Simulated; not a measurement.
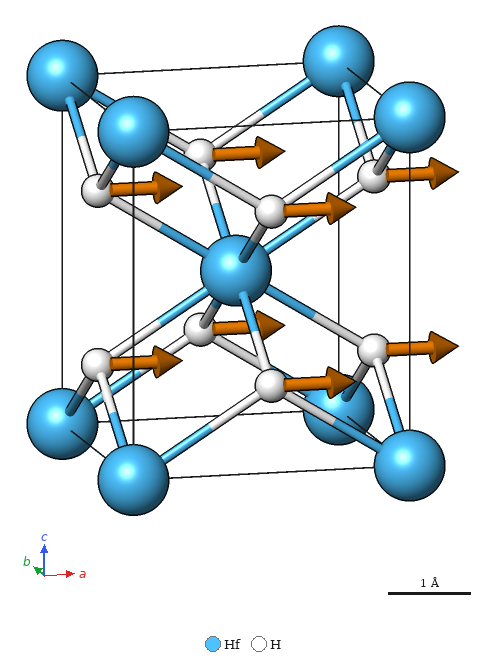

The lowest optical mode of crystalline HfH2, space group I4/mmm (No. 139), at the zone centre. The orange arrows give the relative displacements of the atoms. A ball-and-stick model of the conventional cell (2 times the calculation's cell), seen slightly off an axis. Lengths and directions refer to the drawn axes.

These are results of an electronic-structure code, DFT PBE, scalar-relativistic, plane waves, PAW, not measurements.

Input
```yaml
crystal:
  lattice:
    - [-1.7406757152, 1.7406757152, 2.1704913584]
    - [1.7406757152, -1.7406757152, 2.1704913584]
    - [1.7406757152, 1.7406757152, -2.1704913584]
  atoms:
    - { symbol: Hf, position: [0.0, 0.0, 0.0] }
    - { symbol: H, position: [0.75, 0.25, 0.5] }
    - { symbol: H, position: [0.25, 0.75, 0.5] }
basis:
  ecutwfc: 420
kpoints:
  mp_grid: { grid: [16, 16, 16] }
hamiltonian:
  xc: pbe
scf:
  occupations: { method: fermi_dirac, width: 0.15 }
output:
  eigenvalues: true
phonons:
  method: dfpt
  eigenvectors: true
```

The frequencies depend somewhat on the k-mesh and the smearing.

Question: Is the structure stable against all modes at this point?

Answer: Yes: this softest mode has a real frequency, and so have all others here. That speaks for this wave vector alone: the rest of the zone isn't judged here. This is the E_u mode (doubly degenerate; one member of the set is drawn) at 1025 cm⁻¹, the lowest optical level, infrared-active by symmetry. The Hf atoms hardly move; the H sublattice moves as a whole against them, along a; it stretches short H–Hf bonds (2.05 Å); the kinetic energy is shared as H 99 %, Hf 1 %. In this calculation the crystal has no gap, so free carriers would screen its infrared response.

Timing: the PBE phonon run behind this took 68 s of wall time on one thread (processor not recorded). The program was a development build.
